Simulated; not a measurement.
System: Al₃Cu, space group P4/mmm (No. 123).

Starting cell:
```
Al Cu
1.0
     2.77968    0.00000    0.00000
     0.00000    2.77968    0.00000
     0.00000    0.00000    7.60296
Al Cu
3 1
Direct
  0.00000 0.00000 0.50000
  0.50000 0.50000 0.22069
  0.50000 0.50000 0.77931
  0.00000 0.00000 0.00000
```

Computed with an electronic-structure code: third-order Birch-Murnaghan fit to density functional energies at scaled volumes of the given relaxed cell, shape and atoms relaxed at each volume (as far as symmetry leaves them free); energies count from the fitted minimum; plane waves with PAW datasets, Γ-centred k mesh. Level: PBEsol, no spin polarisation.

| setting | value |
| --- | --- |
| wave cutoff | 420 eV |
| k mesh | 16×16×6 |
| occupations | Gaussian |
| smearing width | 0.1 eV |

Predict the energy above the minimum and pressure against volume. The volume takes the values 12.924, 13.365, 13.805, 14.246, 14.686, 15.127, 15.568, 16.155 Å³/atom.

A third-order Birch–Murnaghan fit gives V0 = 14.68 Å³/atom, B0 = 99.2 GPa and B′ = 4.6. The energy above the minimum is 82.8 meV/atom at volume 12.924 Å³/atom and 38.2 meV/atom at 16.155 Å³/atom; the lowest computed point is at volume 14.686 Å³/atom (0.0 meV/atom). The pressure falls from 16.93 GPa at volume 12.924 Å³/atom to −7.56 GPa at 16.155 Å³/atom, and changes sign near 14.68 Å³/atom. The solid is metallic at every point.

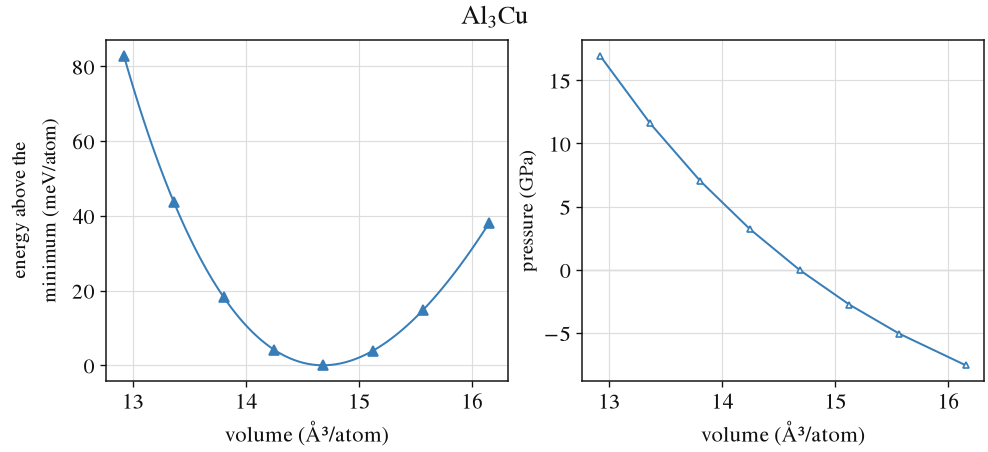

Wall times with 4 atoms in the input, where recorded: PBEsol cell relaxation, 28 s on one thread of Intel Xeon Platinum 8488C (Sapphire Rapids); PBEsol fixed-volume relaxation (7 runs), 29 to 37 s each on one thread of Arm Neoverse V2. Each time covers all that its run computed. The hosts were shared with other jobs. The program was a development build.
